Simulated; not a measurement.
ZrS, space group P4/nmm:1 (No. 129), a = 3.550 Å, b = 3.550 Å, c = 6.310 Å, α = 90.00°, β = 90.00°, γ = 90.00°

```tsv
site	Wyckoff	x	y	z
Zr	2c	0.0000	0.5000	0.1900
S	2c	0.0000	0.5000	0.6900
```

Origin: a calculation's input that goes back to an entry of the Crystallography Open Database (an earlier step may have relaxed or displaced it).

Question: Describe the coordination of Zr.

Answer: ZrS6: a strongly distorted octahedron (coordination number 6, S = 3.33; next best trigonal prism, S = 19.3). Bonds: 4 × Zr–S 2.62 Å and 2 × Zr–S 3.15 Å. The next neighbour, not counted, lies at 3.47 Å.

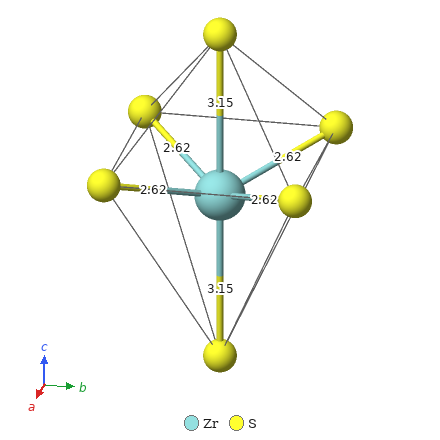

The polyhedron about Zr. The shape measure S (0 to 100) is the computed least-squares distance from an ideal polyhedron; S = 0 means ideal.

The calculation behind this (4 atoms in its input) took 60 s of wall time on one thread (processor not recorded). The program was a development build.
